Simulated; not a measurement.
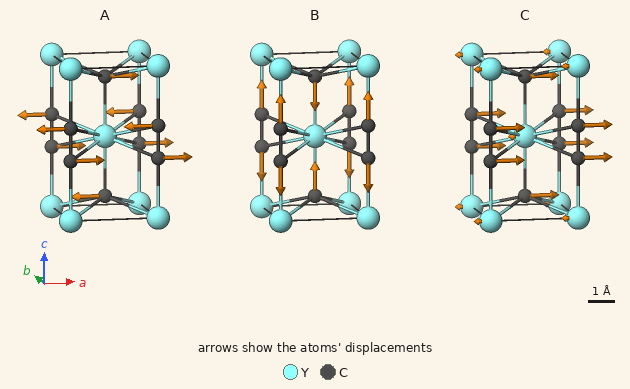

Three optical modes of crystalline YC$_{2}$ relaxed at 10 GPa at the zone centre, in no order (one member of each degenerate set). The orange arrows are the displacements of the atoms (eigenvector over the root of the mass), of arbitrary overall length and sign. Style: ball-and-stick. Shown: the conventional cell (2 times the calculation's cell), slightly off an axis. Lengths and directions refer to the drawn axes.

Computed with DFT PBEsol, scalar-relativistic, plane waves, PAW. Settings: plane-wave cutoff 420 eV; k-point mesh 16 × 16 × 16; occupations fermi dirac; smearing width 0.15 eV; target pressure 10 GPa; no spin polarisation.

The frequencies depend somewhat on the k-mesh and the smearing.

### Rank the modes by frequency, softest first.

C (386 cm⁻¹), A (485 cm⁻¹), B (1667 cm⁻¹). C, E_u: The C sublattice moves against the Y sublattice, along a; the kinetic energy is shared as C 79 %, Y 21 %. A, E_g: The Y atoms stay at rest; all motion is along a; atoms of one kind move against one another, with no net shift of their sublattice. B, A₁g: The Y atoms stay at rest; all motion is along c; atoms of one kind move against one another, with no net shift of their sublattice; it stretches short C–C bonds (1.30 Å). The crystal is metallic in this run.

Timing: the PBEsol phonon run behind this needed 2.4 min of wall time on one thread of Arm Neoverse V2, with a peak memory of 1.2 GiB. Launch command: `dft run input.yaml --threads 1 --pin off --max-ram 3072MiB --backend cpu --events-out ev --progress --plain --runs-dir out`. The host was shared with other jobs. The program was a development build.
